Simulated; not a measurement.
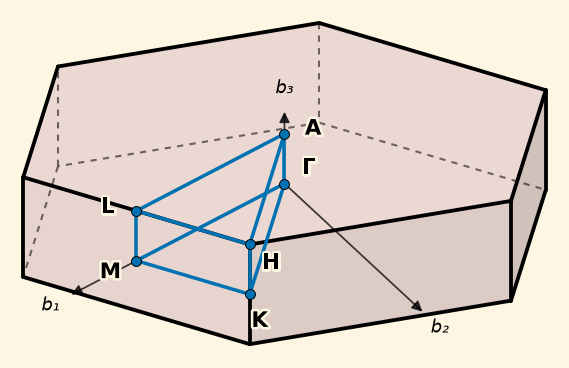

For Te2W, the end point of a relaxation with DFT PBE+D3(BJ), scalar-relativistic, plane waves, PAW; the starting structure was generated, so it need not be a known form of this composition: the figure shows the first Brillouin zone with its special points and a band path. The drawing is computed from the coordinates (standard cell, symmetry found to 0.002 Å).

Labels and path follow the convention of Hinuma et al. (2017), as computed by seekpath; the arrows show the directions of the reciprocal primitive vectors b₁, b₂, b₃.

### Which Bravais lattice has this zone?

A primitive hexagonal lattice (hP; extended symbol hP2). The zone is a hexagonal prism in its combinatorial type: 8 faces (6 with 4 edges, 2 with 6 edges), 18 edges, 12 vertices.

### Write the standard path through the labelled points.

Γ–M–K–Γ–A–L–H–A | L–M | H–K

Cost: the PBE+D3(BJ) cell relaxation behind this (6 atoms in its input) took 45 s of wall time on one thread of Arm Neoverse V2, with a peak memory of 0.48 GiB. The host was shared with other jobs. The program was a development build.
